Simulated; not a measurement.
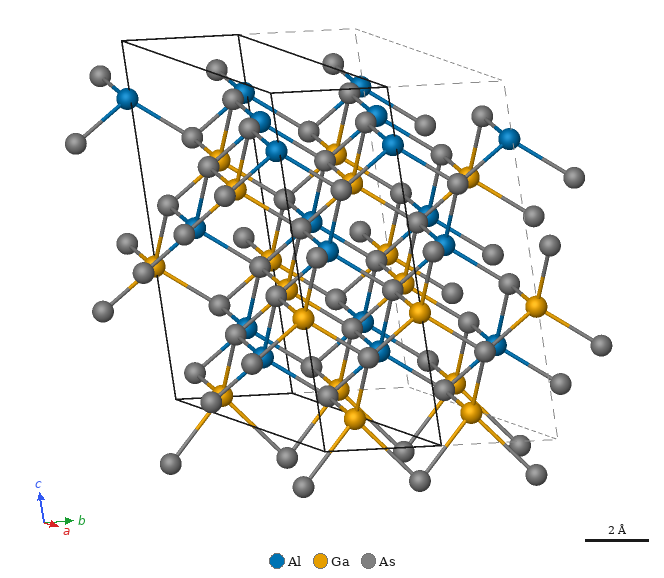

A ball-and-stick picture of a crystal structure, seen slightly off an axis. A 1×2×1 array of cells is drawn; the conventional unit cell has the solid edges. Some atoms of the next cells are drawn as well.

What structure is drawn here?

Formula: AlGaAs$_{2}$. Space group Cm (No. 8), lattice base-centred monoclinic. Atoms per cell: 24 (6 Al, 6 Ga, 12 As). Coordination numbers (contacts within bonding distance): Al 3 to 4 (mean 3.7), Ga 4 and As 3 to 4 (mean 3.8).

It goes back to a structure listed in the Materials Project. The crystal was then opened or pressed together across a cut. A calculation with the program used it as input.

At this level of theory the run's own cell isn't at rest (forces up to 2.2 eV/Å), so its distances can differ from those at equilibrium, the more so the softer the solid.

Time and hardware: the r2SCAN single point behind this (12 atoms in its input) took 1.7 min (wall time) on 2 threads of virtual AMD Turin (Zen 5), with a peak memory of 1.7 GiB. The host was shared, and the program was a development build.
